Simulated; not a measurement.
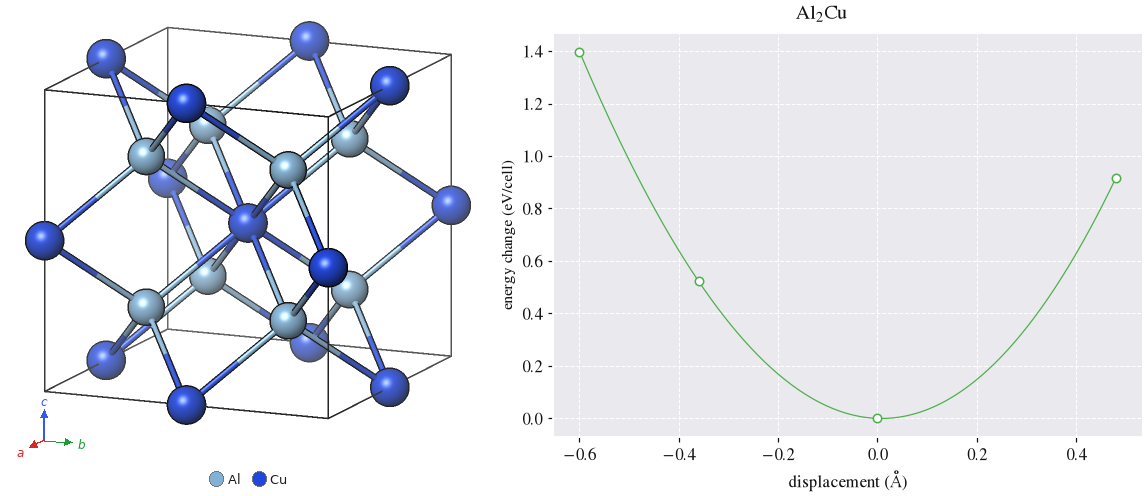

Method: one atom of a crystal moved along a line, all else fixed, by plane-wave density functional theory with PAW datasets, free energies less that of the undisturbed cell; scalar-relativistic. Level: PBE, no spin polarisation.

wave cutoff 420 eV; k mesh 8×8×8; occupations Gaussian; smearing width 0.15 eV; k shift (0, 0, 0) (mesh steps); start relaxed; moved atom 9; direction (0, 0, 1) (Cartesian unit vector).

Starting cell:
```
CELL_PARAMETERS angstrom
0.00000 0.00000 -5.78246
4.08926 -4.08926 0.00000
-4.08926 -4.08926 0.00000
ATOMIC_POSITIONS crystal
Al 0.25000 0.75000 0.25000
Al 0.75000 0.25000 0.25000
Al 0.25000 0.25000 0.75000
Al 0.75000 0.75000 0.75000
Al 0.25000 0.25000 0.25000
Al 0.75000 0.75000 0.25000
Al 0.25000 0.75000 0.75000
Al 0.75000 0.25000 0.75000
Cu 0.50000 0.00000 0.00000
Cu 0.00000 0.50000 0.00000
Cu 0.50000 0.50000 0.50000
Cu 0.00000 0.00000 0.50000
```

Figure. Energy change against displacement for Al₂Cu, space group Fm-3m (No. 225). The cell is drawn beside the plot.

The energy rises on both sides of the starting structure, which is therefore the lowest of these points. The energy change is 1.40 eV/cell at displacement −0.60 Å and 0.92 eV/cell at 0.48 Å; the lowest computed point is at displacement 0.00 Å (0.00 eV/cell).

Time and hardware: 4 of the runs behind this (PBE single point; inputs of 12 atoms) needed 60 to 73 s of wall time each, on one thread of Intel Xeon Platinum 8259CL (Skylake/Cascade Lake). Launch command: `dft run input.yaml --threads 1 --pin off --max-ram 2560MiB --backend cpu --events-out ev --progress --plain --runs-dir out`. The hosts were shared with other jobs. The program was a development build.
